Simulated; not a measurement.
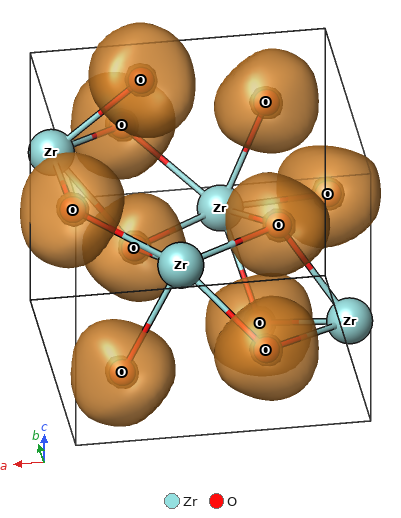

ZrO2. Isosurface of the electron localisation function at 0.6 (orange), seen at an oblique angle. Only the valence region is drawn (cores and ρ < 0.01 e/Å³ removed). Sticks mark near contacts.

Space group Pca2₁.

Level of theory: DFT r2SCAN, scalar-relativistic, plane waves, PAW.

Core electrons are frozen (PAW), and the valence fields are smoothed inside the atomic spheres.

> Identify the bonds, lone pairs and shells in this picture.

The ELF exceeds this value in eight regions wrapped around O (the valence shell of each), counted in one cell of 12 atoms. Any copies at cell faces, edges or corners count once. Along the contacts the grid gives the following. Zr–O (2.04 Å): the ELF peaks at about 0.85 in the valence shell of O, 0.6 Å from its nucleus, and drops to about 0.25 between the two atoms: no localised pair shows between them. Zr–O (2.13 Å): the ELF peaks at about 0.85 in the valence shell of O, 0.6 Å from its nucleus, and drops to about 0.20 between the two atoms (no shared electron pair shows on this line).

> Does the calculation give a band gap?

It is gapped, with a Kohn–Sham gap of 4.4 eV on the k-point mesh, an upper bound to the gap of this method.

The r2SCAN single point behind this (12 atoms in its input) needed 3.9 min of wall time on 2 threads of Arm Neoverse V2, with a peak memory of 1.4 GiB. Launch command: `dft run input.yaml --threads 2 --pin off --max-ram 5120MiB --backend cpu --events-out ev --progress --plain --runs-dir out`. The host was shared, so the time is rough. The program was a development build.
